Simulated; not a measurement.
## CoSi2: a changed input and its effect

System: CoSi2 (I4/mmm, 6 atoms in the cell).
Method of the first run: DFT, PBEsol, plane waves, PAW, no spin polarisation.

The structure derives from an entry of the Crystallography Open Database. Text and figures count atoms from 1; the logs count them from 0 in places.

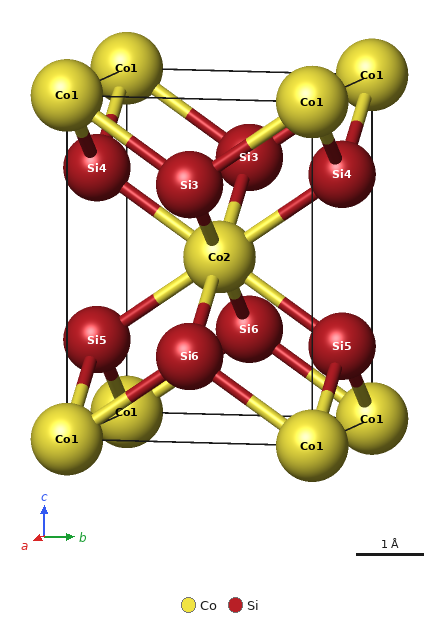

Fig. 1: The structure as given in the input (ball-and-stick view of the cell of the calculation, seen slightly off an axis; atoms are numbered from 1 in the order of the input).

The input, the first run:
```yaml
crystal:
  lattice:
    - [2.6960977706, 2.6960977706, 0.0]
    - [-2.6960977706, 2.6960977706, 0.0]
    - [0.0, 0.0, 5.2243457967]
  atoms:
    - { symbol: Co, position: [0.0, 0.0, 0.0] }
    - { symbol: Co, position: [0.5, 0.5, 0.5] }
    - { symbol: Si, position: [0.0, 0.5, 0.75] }
    - { symbol: Si, position: [0.5, 0.0, 0.75] }
    - { symbol: Si, position: [0.5, 0.0, 0.25] }
    - { symbol: Si, position: [0.0, 0.5, 0.25] }
basis:
  ecutwfc: 420
kpoints:
  mp_grid: { grid: [10, 10, 8] }
hamiltonian:
  xc: pbesol
scf:
  occupations: { method: gaussian, width: 0.1 }
  mixing: { preconditioner: kerker_dos }
output:
  forces: true
  eigenvalues: true
  stress: true
```

Launched with:
```bash
dft run input.yaml --threads 1 --pin off --max-ram 2560MiB --backend cpu --events-out ev --progress --plain --runs-dir out
```

Hardware: 1 thread of Arm Neoverse V1, 24 GiB of memory available, shared host.

Output, shortened to warnings, some set-up lines, iterations and results (the first run):
```
Basis set: ecut = 420 eV, 1497 PW (Γ), exchange–correlation on 54×54×72 points (8 copies of the dense FFT grid, shifted against one another)
Symmetry: 32 space group operations
k-points: 105 of 800
Initial density: superposition of atomic densities (neutral atoms: chi_scale 0, normalization atom), corrected by the library's trained network
[...]
SCF iter   1: F=—  HF=-12675.438642 eV  |F-HF|=—  |Δ(HF+E_count)|=         —  Δρ=1.77e-2  dr2=1.65e-1  ethr=1.77e-3  ⟨swp⟩=6.0  Hψ=14297  notcnv=0  defer=9
SCF iter   2: F=—  HF=-12675.472246 eV  |F-HF|=—  |Δ(HF+E_count)|=   3.36e-2  Δρ=3.12e-2  dr2=4.88e-1  ethr=3.29e-4  ⟨swp⟩=2.9  Hψ=7039  notcnv=0  defer=132  recentre
SCF iter   3: F=—  HF=-12675.421897 eV  |F-HF|=—  |Δ(HF+E_count)|=   5.03e-2  Δρ=2.15e-3  dr2=4.08e-3  ethr=3.29e-4  ⟨swp⟩=2.0  Hψ=4772  notcnv=0  defer=132
SCF iter   4: F=—  HF=-12675.422903 eV  |F-HF|=—  |Δ(HF+E_count)|=   1.01e-3  Δρ=3.60e-3  dr2=6.97e-3  ethr=8.16e-6  ⟨swp⟩=2.0  Hψ=5246  notcnv=0  defer=131
SCF iter   5: F=—  HF=-12675.422281 eV  |F-HF|=—  |Δ(HF+E_count)|=   6.22e-4  Δρ=4.85e-4  dr2=1.10e-4  ethr=8.16e-6  ⟨swp⟩=2.0  Hψ=4158  notcnv=0  defer=131
SCF iter   6: F=—  HF=-12675.422287 eV  |F-HF|=—  |Δ(HF+E_count)|=   6.47e-6  Δρ=2.81e-4  dr2=3.78e-5  ethr=2.21e-7  ⟨swp⟩=1.4  Hψ=3726  notcnv=0  defer=130
SCF iter   7: F=—  HF=-12675.422262 eV  |F-HF|=—  |Δ(HF+E_count)|=   2.58e-5  Δρ=7.12e-5  dr2=2.58e-6  ethr=7.55e-8  ⟨swp⟩=2.0  Hψ=3975  notcnv=0  defer=119
SCF iter   8: F=—  HF=-12675.422261 eV  |F-HF|=—  |Δ(HF+E_count)|=   1.78e-7  Δρ=1.92e-5  dr2=1.98e-7  ethr=5.16e-9  ⟨swp⟩=1.3  Hψ=3320  notcnv=0  defer=119
SCF iter   9: F=-12675.422261 eV  HF=-12675.422261 eV  |F-HF|=6.91e-11  |Δ(HF+E_count)|=   1.52e-8  Δρ=6.85e-7  dr2=1.87e-10  ethr=2.00e-10  ⟨swp⟩=8.7  Hψ=12959  notcnv=0
SCF 1 converged in 9 iterations: F = -12675.422261 eV  dr2 = 1.87e-10
SCF converged after 9 iterations
Free energy (F): -12675.422261 eV
Harris-Foulkes:  -12675.422261 eV  (|F-HF|=6.91e-11)
Internal energy: -12675.411810 eV  (E = F + TS)
E sigma→0 (E₀):  -12675.417036 eV
Entropy (-TS):   -0.010451 eV (-1.742 meV/atom)
Fermi energy:    12.944331 eV
--- Per-component energies (eV) ---
  E_band       = -562.847953
  E_kinetic    = 1097.179147
  E_local      = -8168.068057  (includes V_loc(G=0)·N_el)
  E_nonlocal   = 1007.218441
  E_hartree    = 3551.067062
  E_xc         = -544.846398
  E_vxc        = -610.711377  (∫ρ·V_xc dr)
  E_paw        = -4963.375281  (= ΣΔE_a)
  E_vpaw       = -990.599394  (= ΣTr[D̂ρ^β])
  E_aug_tail   = 0.000152  (compensation charges beyond the density's cutoff)
  E_ewald      = -4655.089957
  E_core_change = 0.503081  (= ΣΔE_core)
  E_smearing   = -0.010451  (= −TS)
  E_closure    = 0.000000  (closes the sum)
  Σ components = -12675.422261   (vs F -12675.422261, Δ=0.00e0)
--- Forces (eV/Å), atoms counted from 1 ---
  atom   1  Co    -0.00000000     0.00000000     0.00000000
  atom   2  Co    -0.00000000    -0.00000000     0.00000000
  atom   3  Si     0.00000000    -0.00000000    -0.00000000
  atom   4  Si     0.00000000    -0.00000000    -0.00000000
  atom   5  Si     0.00000000    -0.00000000    -0.00000000
  atom   6  Si     0.00000000    -0.00000000    -0.00000000
  max |Σ_I F_I| component: 2.22e-16 eV/Å
--- Stress (GPa, compression-positive) ---
       -3.630466       0.000000       0.000000
        0.000000      -3.630466       0.000000
        0.000000       0.000000      -0.014217
  P = ⅓ Tr σ = -2.4250 GPa (-24.250 kbar)
```

For the second run the input was changed thus:
```diff
-    - [2.6960977706, 2.6960977706, 0.0]
-    - [-2.6960977706, 2.6960977706, 0.0]
-    - [0.0, 0.0, 5.2243457967]
+    - [2.6562539612, 2.6562539612, 0.0]
+    - [-2.6562539612, 2.6562539612, 0.0]
+    - [0.0, 0.0, 5.3125079224]
-  mixing: { preconditioner: kerker_dos }
```

What does this change do to the results?

With the same functional and potentials, the second run lies 4.6 meV per atom lower. The pressure goes from −2.43 to −0.04 GPa. The volume per atom goes from 12.66 to 12.49 Å³. The SCF takes 7 iterations against 9. The plane waves at Γ go from 1497 to 1465.

Output, shortened to warnings, some set-up lines, iterations and results (the second run):
```
Basis set: ecut = 420 eV, 1465 PW (Γ), exchange–correlation on 54×54×72 points (8 copies of the dense FFT grid, shifted against one another)
Symmetry: 32 space group operations
k-points: 105 of 800
Initial density: superposition of atomic densities (neutral atoms: chi_scale 0, normalization atom), corrected by the library's trained network
[...]
SCF iter   1: F=—  HF=-12675.467134 eV  |F-HF|=—  |Δ(HF+E_count)|=         —  Δρ=1.82e-2  dr2=1.74e-1  ethr=1.77e-3  ⟨swp⟩=6.0  Hψ=14347  notcnv=0  defer=7
SCF iter   2: F=—  HF=-12675.451035 eV  |F-HF|=—  |Δ(HF+E_count)|=   1.61e-2  Δρ=5.33e-3  dr2=2.10e-2  ethr=3.48e-4  ⟨swp⟩=2.0  Hψ=4552  notcnv=0  defer=120
SCF iter   3: F=—  HF=-12675.449505 eV  |F-HF|=—  |Δ(HF+E_count)|=   1.53e-3  Δρ=1.18e-3  dr2=1.85e-3  ethr=4.20e-5  ⟨swp⟩=1.3  Hψ=3286  notcnv=0  defer=120
SCF iter   4: F=—  HF=-12675.449607 eV  |F-HF|=—  |Δ(HF+E_count)|=   1.02e-4  Δρ=4.39e-4  dr2=2.15e-4  ethr=3.71e-6  ⟨swp⟩=2.1  Hψ=4458  notcnv=0  defer=120
SCF iter   5: F=—  HF=-12675.449628 eV  |F-HF|=—  |Δ(HF+E_count)|=   2.02e-5  Δρ=9.70e-5  dr2=8.42e-6  ethr=4.29e-7  ⟨swp⟩=2.5  Hψ=4637  notcnv=0  defer=120
SCF iter   6: F=—  HF=-12675.449634 eV  |F-HF|=—  |Δ(HF+E_count)|=   6.07e-6  Δρ=1.65e-4  dr2=1.13e-5  ethr=1.68e-8  ⟨swp⟩=2.0  Hψ=5750  notcnv=0  defer=120
SCF iter   7: F=-12675.449632 eV  HF=-12675.449633 eV  |F-HF|=7.23e-8  |Δ(HF+E_count)|=   1.18e-6  Δρ=1.07e-5  dr2=5.36e-8  ethr=2.00e-10  ⟨swp⟩=8.7  Hψ=16428  notcnv=0
SCF 1 converged in 7 iterations: F = -12675.449632 eV  dr2 = 5.36e-8
SCF converged after 7 iterations
Free energy (F): -12675.449632 eV
Harris-Foulkes:  -12675.449633 eV  (|F-HF|=7.23e-8)
Internal energy: -12675.440896 eV  (E = F + TS)
E sigma→0 (E₀):  -12675.445264 eV
Entropy (-TS):   -0.008737 eV (-1.456 meV/atom)
Fermi energy:    13.168331 eV
--- Per-component energies (eV) ---
  E_band       = -553.884042
  E_kinetic    = 1099.468750
  E_local      = -8139.307856  (includes V_loc(G=0)·N_el)
  E_nonlocal   = 1007.557162
  E_hartree    = 3540.745951
  E_xc         = -545.713952
  E_vxc        = -611.846046  (∫ρ·V_xc dr)
  E_paw        = -4963.759652  (= ΣΔE_a)
  E_vpaw       = -991.251363  (= ΣTr[D̂ρ^β])
  E_aug_tail   = 0.000148  (compensation charges beyond the density's cutoff)
  E_ewald      = -4674.934528
  E_core_change = 0.503081  (= ΣΔE_core)
  E_smearing   = -0.008737  (= −TS)
  E_closure    = 0.000000  (closes the sum)
  Σ components = -12675.449632   (vs F -12675.449632, Δ=0.00e0)
--- Forces (eV/Å), atoms counted from 1 ---
  atom   1  Co     0.00000000     0.00000000     0.00000000
  atom   2  Co    -0.00000000     0.00000000    -0.00000000
  atom   3  Si    -0.00000000     0.00000000    -0.00000000
  atom   4  Si    -0.00000000     0.00000000    -0.00000000
  atom   5  Si    -0.00000000     0.00000000    -0.00000000
  atom   6  Si    -0.00000000     0.00000000    -0.00000000
  max |Σ_I F_I| component: 6.94e-17 eV/Å
--- Stress (GPa, compression-positive) ---
       -0.135371      -0.000000       0.000000
        0.000000      -0.135371       0.000000
        0.000000       0.000000       0.163543
  P = ⅓ Tr σ = -0.0357 GPa (-0.357 kbar)
```

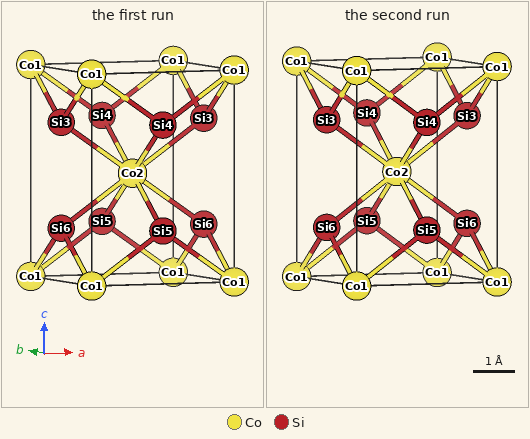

Fig. 2: The two input geometries at one scale (ball-and-stick view of the cell of the calculation, seen at an oblique angle). No atom moves by more than 0.005 Å relative to the cell. Cell: a = b 3.813 → 3.757 Å (−1.5 %), c 5.224 → 5.313 Å (+1.7 %). Volume −1.3 %. Among the contacts that change: Co1–Si3 2.311 → 2.300 Å.

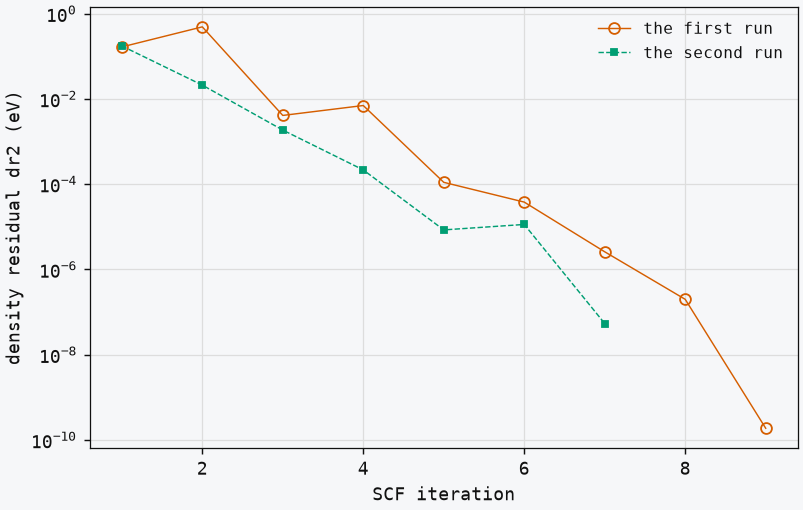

Fig. 3: Convergence of the two runs: density residual dr2 against the SCF iteration. The first run takes 9 iterations in all, and the second run takes 7.

The two runs side by side:

| quantity | the first run | the second run |
| --- | --- | --- |
| outcome | converged | converged |
| free energy per atom (eV) | −2112.5704 | −2112.5749 |
| energy per atom, smearing taken to zero (eV) | −2112.5695 | −2112.5742 |
| gap on the mesh (eV) | 0.00 | 0.00 |
| pressure (GPa) | −2.43 | −0.04 |
| volume per atom (Å³) | 12.66 | 12.49 |
| largest force (eV/Å) | 0.000 | 0.000 |
| SCF iterations | 9 | 7 |
| irreducible k-points | 105 | 105 |
| plane waves at Γ | 1497 | 1465 |
| wall time (shared host) | 18 s | 17 s |

For both runs: The run has no spin polarisation, so a magnetic state may lie lower.
